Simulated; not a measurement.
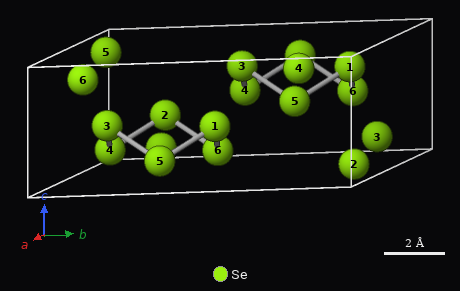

This is the input geometry for a relaxation of crystalline Se (set up in R-3). The picture is a ball-and-stick view of the conventional cell (3 times the calculation's cell), seen slightly off an axis. Lengths and directions refer to the drawn axes.

Phase: rhombohedral Se6.

All numbers below come from DFT, PBEsol, plane waves (420 eV) with PAW, scalar-relativistic.

Input file:
```yaml
crystal:
  lattice:
    - [5.6809998619, 3.2799267995, 1.47633]
    - [-5.6809998619, 3.2799267995, 1.47633]
    - [0.0, -6.5598535991, 1.47633]
  atoms:
    - { symbol: Se, position: [0.28066, 0.16251, 0.91818] }
    - { symbol: Se, position: [0.91818, 0.28066, 0.16251] }
    - { symbol: Se, position: [0.16251, 0.91818, 0.28066] }
    - { symbol: Se, position: [0.71934, 0.83749, 0.08182] }
    - { symbol: Se, position: [0.08182, 0.71934, 0.83749] }
    - { symbol: Se, position: [0.83749, 0.08182, 0.71934] }
hamiltonian:
  xc: pbesol
  pseudopotentials:
    kind: paw
    paw:
      Se: "pseudopotentials/Se.paw"
basis:
  ecutwfc: 420
  fft_grid_basis: typed
kpoints:
  mp_grid: { grid: [4, 4, 4], shift: [0, 0, 0] }
magnetization:
  spin_polarized: false
scf:
  occupations: { method: fermi_dirac, width: 0.05 }
relax:
  max_steps: 60
  f_tol: 0.01
  cell: {}
```

Q: Where does the relaxation end?

A: The largest moves relative to the cell, 0.17 Å, are those of Se1, Se2, Se3, Se4, Se5 and Se6. Se2 goes along [−2 0 1]. Cell: a = b 11.362 → 10.723 Å (−5.6 %), c 4.429 → 4.537 Å (+2.4 %). Volume −8.8 %. Among the contacts that change: Se1–Se2 3.414 → 3.028 Å, Se1–Se5 2.356 → 2.430 Å. The space group stays R-3 (No. 148). After 6 accepted moves (8 points after the start) the energy has fallen by 0.185 eV per cell of the calculation. Largest force component: 0.3 eV/Å at the start, 0.008 eV/Å at the end. The pressure goes from 0.10 to −0.01 GPa. The line search rejected the trial step at point 4 of the run, counted from 0. The SCF was repeated once at an unchanged geometry on a basis and grid sized afresh for the cell, which shifted the energy by 1.2 meV per cell of the calculation at most. The program noted that a PAW file was made for another functional than the run's. Cost: 21 s on 2 threads of Intel(R) Xeon(R) Platinum 8488C (Sapphire Rapids), on a shared host, peak memory 0.57 GiB.

The end point in the same view:

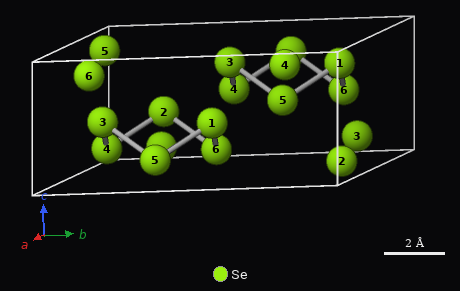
